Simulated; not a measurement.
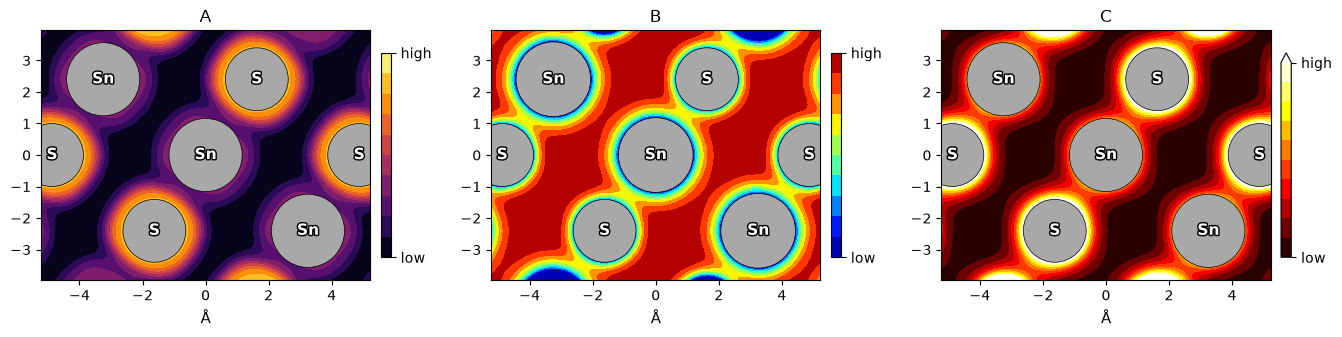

SnS: 3 fields on the (110) plane of the conventional cell, with unlabelled colour scales. Grey discs cover the atomic cores.

Space group R-3m; changed on purpose from its base cell (equal xy, yz and zx shear strains of -3 %, PAW files).

Method: DFT, PBE, PAW with the program's default frozen-core files, scalar-relativistic.

```
Sn S
1.0
     2.94350    0.00000   -2.94350
    -2.94350    2.94350    0.00000
     5.62600    5.62600    5.62600
Sn S
3 3
Direct
  0.33333 0.66667 0.16667
  0.00000 0.00000 0.50000
  0.66667 0.33333 0.83333
  0.00000 0.00000 0.00000
  0.66667 0.33333 0.33333
  0.33333 0.66667 0.66667
```

**Which field does each panel show? The fields are: electron localisation function, electrostatic potential energy of an electron and valence pseudo-density.**

Panel A: electron localisation function. Panel B: electrostatic potential energy of an electron (low next to the atoms, rising into the space between them). Panel C: valence pseudo-density. From the grid: Sn–S (2.90 Å): ρ at the midpoint is about 0.24 e/Å³; the ELF peaks at about 0.85 in the valence shell of S, 0.8 Å from its nucleus, and drops to about 0.30 between the two atoms.

The run behind this (2 atoms in its input) took 4.6 s on one thread of Intel Xeon Platinum 8488C (Sapphire Rapids), with a peak memory of 0.45 GiB. Launch command: `dft run input.yaml --threads 1 --pin off --max-ram 3072MiB --backend cpu --events-out ev --progress --plain --runs-dir out`. The host was shared, so the time is rough. The program was a development build.
